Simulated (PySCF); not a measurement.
**Run report: Sn, density-of-states run (part 2 of 2)**

Sn (Immm, 1 atom in the cell); Kohn-Sham DFT of a periodic cell in Gaussian orbitals, PBEsol, DZVP-MOLOPT-SR/GTH-PBE, no spin polarisation (PySCF 2.14.0); 11×11×11 k-mesh, fermi-dirac of 0.05 eV. The structure derives from a Materials Project entry.

Geometry of the input (Å; fractional positions):
```
-1.7265  1.7755  2.3383
1.7265  -1.7755  2.3383
1.7265  1.7755  -2.3383
Sn 0.0000  0.0000  0.0000
```

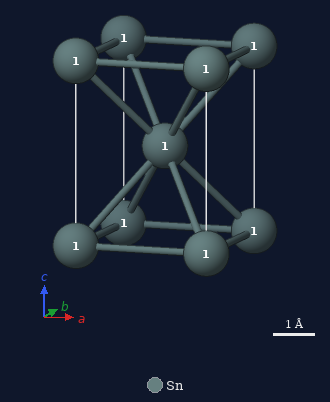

The structure as given in the input (ball-and-stick view of the cell 2 times as large as that of the calculation, set on its symmetry axes, seen slightly off an axis; atoms are numbered from 1 in the order of the input).

### Output, continued
```
134:  0.909091,  0.181818,  0.454545    8/1331
135:  0.909091,  0.181818,  0.545455    8/1331
136:  0.909091,  0.181818,  0.636364    8/1331
137:  0.909091,  0.181818,  0.727273    8/1331
138:  0.909091,  0.181818,  0.818182    4/1331
139:  0.909091,  0.181818,  0.909091    8/1331
140:  0.909091,  0.272727,  0.000000    8/1331
141:  0.909091,  0.272727,  0.090909    4/1331
142:  0.909091,  0.272727,  0.181818    8/1331
143:  0.909091,  0.272727,  0.272727    8/1331
144:  0.909091,  0.272727,  0.363636    8/1331
145:  0.909091,  0.272727,  0.454545    8/1331
146:  0.909091,  0.272727,  0.545455    8/1331
147:  0.909091,  0.272727,  0.636364    8/1331
148:  0.909091,  0.272727,  0.727273    4/1331
149:  0.909091,  0.272727,  0.818182    8/1331
150:  0.909091,  0.363636,  0.000000    8/1331
151:  0.909091,  0.363636,  0.090909    4/1331
152:  0.909091,  0.363636,  0.181818    8/1331
153:  0.909091,  0.363636,  0.272727    8/1331
154:  0.909091,  0.363636,  0.363636    8/1331
155:  0.909091,  0.363636,  0.454545    8/1331
156:  0.909091,  0.363636,  0.545455    8/1331
157:  0.909091,  0.363636,  0.636364    4/1331
158:  0.909091,  0.363636,  0.727273    8/1331
159:  0.909091,  0.454545,  0.000000    8/1331
160:  0.909091,  0.454545,  0.090909    4/1331
161:  0.909091,  0.454545,  0.181818    8/1331
162:  0.909091,  0.454545,  0.272727    8/1331
163:  0.909091,  0.454545,  0.363636    8/1331
164:  0.909091,  0.454545,  0.454545    8/1331
165:  0.909091,  0.454545,  0.545455    4/1331
166:  0.909091,  0.454545,  0.636364    8/1331
167:  0.909091,  0.454545,  0.818182    8/1331
168:  0.909091,  0.545455,  0.000000    8/1331
169:  0.909091,  0.545455,  0.090909    4/1331
170:  0.909091,  0.545455,  0.181818    8/1331
171:  0.909091,  0.545455,  0.272727    8/1331
172:  0.909091,  0.545455,  0.363636    8/1331
173:  0.909091,  0.545455,  0.454545    4/1331
174:  0.909091,  0.545455,  0.545455    8/1331
175:  0.909091,  0.545455,  0.727273    8/1331
176:  0.909091,  0.545455,  0.818182    8/1331
177:  0.909091,  0.636364,  0.000000    8/1331
178:  0.909091,  0.636364,  0.090909    4/1331
179:  0.909091,  0.636364,  0.181818    8/1331
180:  0.909091,  0.636364,  0.272727    8/1331
181:  0.909091,  0.636364,  0.363636    4/1331
182:  0.909091,  0.636364,  0.454545    8/1331
183:  0.909091,  0.636364,  0.545455    8/1331
184:  0.909091,  0.636364,  0.636364    8/1331
185:  0.909091,  0.636364,  0.727273    8/1331
186:  0.909091,  0.636364,  0.818182    8/1331
187:  0.909091,  0.636364,  0.909091    8/1331
188:  0.909091,  0.727273,  0.000000    8/1331
189:  0.909091,  0.727273,  0.090909    4/1331
190:  0.909091,  0.727273,  0.181818    8/1331
191:  0.909091,  0.727273,  0.272727    4/1331
192:  0.909091,  0.727273,  0.363636    8/1331
193:  0.909091,  0.727273,  0.454545    8/1331
194:  0.909091,  0.727273,  0.545455    8/1331
195:  0.909091,  0.727273,  0.636364    8/1331
196:  0.909091,  0.727273,  0.727273    8/1331
197:  0.909091,  0.727273,  0.818182    8/1331
198:  0.909091,  0.727273,  0.909091    8/1331
199:  0.909091,  0.818182,  0.000000    8/1331
200:  0.909091,  0.818182,  0.090909    4/1331
201:  0.909091,  0.818182,  0.181818    4/1331
202:  0.909091,  0.818182,  0.272727    8/1331
203:  0.909091,  0.818182,  0.363636    8/1331
204:  0.909091,  0.818182,  0.454545    8/1331
205:  0.909091,  0.818182,  0.545455    8/1331
206:  0.909091,  0.818182,  0.636364    8/1331
207:  0.909091,  0.818182,  0.727273    8/1331
208:  0.909091,  0.818182,  0.818182    8/1331
209:  0.909091,  0.818182,  0.909091    8/1331
210:  0.909091,  0.909091,  0.090909    2/1331
211:  0.909091,  0.909091,  0.181818    8/1331
212:  0.909091,  0.909091,  0.636364    8/1331
213:  0.909091,  0.909091,  0.727273    8/1331
214:  0.909091,  0.909091,  0.818182    8/1331
215:  0.909091,  0.909091,  0.909091    8/1331

******** <class 'pyscf.pbc.scf.smearing.SmearingKsymAdaptedKRKS'> ********
method = SmearingKsymAdaptedKRKS
initial guess = minao
damping factor = 0
level_shift factor = 0
DIIS = <class 'pyscf.scf.diis.CDIIS'>
diis_start_cycle = 1
diis_space = 8
diis_damp = 0
SCF conv_tol = 1e-07
SCF conv_tol_grad = None
SCF max_cycles = 60
direct_scf = True
direct_scf_tol = 1e-13

******** PBC SCF flags ********
N kpts (BZ) = 1331
N kpts (IBZ) = 216
Exchange divergence treatment (exxdiv) = ewald
    madelung (= occupied orbital energy shift) = 0.04539184686972152
    Total energy shift due to Ewald probe charge = -1/2 * Nelec*madelung = -0.0907836937394
DF object = <pyscf.pbc.df.fft.FFTDF object>
XC functionals = pbesol
small_rho_cutoff = 0
Uniform grid, mesh = [23 23 23]
Set gradient conv threshold to 0.000316228
nelec by numeric integration = 4.000000000000002
init E= -3.42061372687368
    sigma = 0.00183747  Optimized mu = 0.229954862764  entropy = 0.0778830377291
nelec by numeric integration = 4.000000000000008
    Total E(T) = -3.4833300023321  Free energy = -3.48347311007743  E0 = -3.48340155620476
cycle= 1 E= -3.4833300023321  delta_E= -0.0627  |g|= 0.13  |ddm|= 21.4
    sigma = 0.00183747  Optimized mu = 0.224756757851  entropy = 0.07246520873
nelec by numeric integration = 4.000000000000008
    Total E(T) = -3.48341300340386  Free energy = -3.48354615605094  E0 = -3.4834795797274
cycle= 2 E= -3.48341300340386  delta_E= -8.3e-05  |g|= 0.00797  |ddm|= 0.819
    sigma = 0.00183747  Optimized mu = 0.224942768086  entropy = 0.0727281415343
nelec by numeric integration = 4.000000000000007
    Total E(T) = -3.48341279821939  Free energy = -3.48354643399762  E0 = -3.48347961610851
cycle= 3 E= -3.48341279821939  delta_E= 2.05e-07  |g|= 0.000225  |ddm|= 0.0438
    sigma = 0.00183747  Optimized mu = 0.224941069039  entropy = 0.0727216670386
nelec by numeric integration = 4.000000000000005
    Total E(T) = -3.48341281054513  Free energy = -3.48354643442666  E0 = -3.48347962248589
cycle= 4 E= -3.48341281054513  delta_E= -1.23e-08  |g|= 3.8e-05  |ddm|= 0.00204
    sigma = 0.00183747  Optimized mu = 0.224941202831  entropy = 0.0727226335147
nelec by numeric integration = 4.000000000000005
    Total E(T) = -3.48341280878133  Free energy = -3.48354643443873  E0 = -3.48347962161003
Extra cycle  E= -3.48341280878133  delta_E= 1.76e-09  |g|= 8.42e-06  |ddm|= 0.000361
converged SCF energy = -3.48341280878133
levels (eV)
k  0.0000  0.0000  0.0000   -4.593 13.567 13.754 14.110 17.676 18.404 18.516
k  0.5455 -0.0000  0.0000   -0.959 2.005 11.750 12.552 16.865 16.999 18.290
k  0.5455 -0.0000  0.4545   -0.750 2.115 11.301 12.277 16.350 16.351 18.457
k  0.5455  0.4545  0.0000   0.408 3.147 8.430 8.861 12.106 12.227 29.214
k  0.5455  0.4545  0.4545   1.772 3.140 7.035 7.611 11.070 13.213 28.450
k  0.5455  0.4545  0.5455   1.739 3.133 6.537 8.269 11.653 12.456 28.553
k  0.5455  0.5455  0.4545   1.041 3.798 7.561 8.226 11.017 11.789 29.196
k  0.6364 -0.0000  0.0000   -2.131 3.848 11.964 12.611 17.257 17.500 18.707
k  0.6364 -0.0000  0.3636   -2.015 4.072 11.491 12.388 16.754 16.901 18.903
k  0.6364  0.3636  0.0000   -1.325 5.585 8.896 9.309 12.710 12.855 27.501
k  0.6364  0.3636  0.3636   1.394 4.085 4.532 8.513 12.074 19.376 24.395
k  0.6364  0.3636  0.4545   1.803 3.607 5.493 7.015 12.813 16.228 25.862
k  0.6364  0.3636  0.5455   1.685 3.588 5.272 7.473 13.573 15.231 26.049
k  0.6364  0.3636  0.6364   1.086 4.028 4.547 9.116 12.676 18.192 24.850
k  0.6364  0.4545  0.3636   1.267 3.903 5.702 8.016 11.545 16.179 25.841
k  0.6364  0.4545  0.4545   1.161 3.897 6.709 7.273 12.486 13.457 26.885
k  0.6364  0.4545  0.5455   1.170 3.748 5.544 8.653 12.160 15.148 26.110
k  0.6364  0.5455  0.3636   0.118 5.002 7.423 7.870 11.484 13.525 26.968
k  0.6364  0.5455  0.4545   0.105 4.908 7.009 8.526 12.069 12.754 27.075
k  0.6364  0.6364  0.3636   -0.928 6.344 8.080 8.742 11.902 12.482 27.809
k  0.7273 -0.0000  0.0000   -3.201 6.257 12.397 12.785 17.888 18.399 19.389
k  0.7273 -0.0000  0.2727   -3.140 6.581 11.890 12.652 17.448 17.880 19.703
k  0.7273 -0.0000  0.6364   1.082 3.600 4.270 9.573 13.341 20.092 24.522
k  0.7273  0.2727  0.0000   -2.761 8.313 9.810 10.191 13.722 14.623 24.788
k  0.7273  0.2727  0.2727   -0.840 5.404 5.931 10.211 14.268 21.112 22.448
k  0.7273  0.2727  0.3636   0.465 4.645 5.004 8.330 14.345 21.105 21.801
k  0.7273  0.2727  0.4545   1.599 4.423 4.516 6.396 15.938 19.515 21.418
k  0.7273  0.2727  0.5455   1.389 4.485 4.547 6.546 16.700 18.751 21.551
k  0.7273  0.2727  0.6364   0.159 4.767 4.911 8.719 15.046 20.785 22.192
k  0.7273  0.2727  0.7273   -1.084 5.455 5.780 10.708 14.753 21.814 23.130
k  0.7273  0.3636  0.2727   0.379 3.670 6.031 9.333 13.116 21.782 22.101
k  0.7273  0.3636  0.3636   1.263 3.644 5.400 7.684 13.540 19.414 22.699
k  0.7273  0.3636  0.4545   1.411 4.115 5.279 6.536 15.406 16.774 22.685
k  0.7273  0.3636  0.5455   1.018 3.538 5.478 8.095 14.287 18.331 22.925
k  0.7273  0.3636  0.6364   0.066 3.653 6.042 9.887 13.665 21.185 22.332
k  0.7273  0.4545  0.2727   0.630 3.295 6.693 8.756 12.515 19.551 22.449
k  0.7273  0.4545  0.3636   0.441 4.525 6.267 7.597 13.185 16.520 23.401
k  0.7273  0.4545  0.4545   0.394 4.245 6.374 7.928 13.933 15.533 23.547
k  0.7273  0.4545  0.5455   0.457 3.079 6.767 9.356 13.079 18.433 22.857
k  0.7273  0.5455  0.0000   0.331 3.318 5.919 9.741 13.653 19.956 22.863
Mulliken charges [-0.]
   -8.90    0.0000
   -8.40    0.0000
   -7.90    0.0000
   -7.40    0.0000
   -6.90    0.0000
   -6.40    0.0000
   -5.90    0.0000
   -5.40    0.0000
   -4.90    0.0009
   -4.40    0.0774
   -3.90    0.1417
   -3.40    0.2319
   -2.90    0.2416
   -2.40    0.2615
   -1.90    0.3375
   -1.40    0.3342
   -0.90    0.3985
   -0.40    0.5672
    0.10    0.4145
    0.60    0.4467
    1.10    0.3766
    1.60    0.1191
    2.10    0.1097
    2.60    0.3439
    3.10    0.3459
    3.60    0.7291
    4.10    0.5549
    4.60    0.5361
    5.10    0.3762
    5.60    0.7602
    6.10    0.4580
    6.60    0.5281
    7.10    0.6101
    7.60    0.6857
    8.10    0.5787
    8.60    0.7724
    9.10    0.7365
    9.60    0.6436
   10.10    0.4373
   10.60    0.7718
   11.10    0.4036
   11.60    0.5662
   12.10    0.4927
   12.60    0.5201
   13.10    0.3271
   13.60    0.4186
   14.10    0.3220
   14.60    0.4812
   15.10    0.4667
   15.60    0.3450
   16.10    0.5563
```

### Results in brief

| quantity | value |
| --- | --- |
| outcome | converged |
| space group (tolerance 0.01 Å) | Immm (71) |
| electrons treated | 4 |
| free energy | −94.7921 eV |
| total energy | −94.7885 eV |
| Fermi energy of the self-consistent step | 6.121 eV |
| gap on the k-point mesh | none (metallic) |
| hardware | 2 threads of Intel Xeon @ 2.50GHz (Skylake/Cascade Lake), 189 GiB of memory available, shared host |
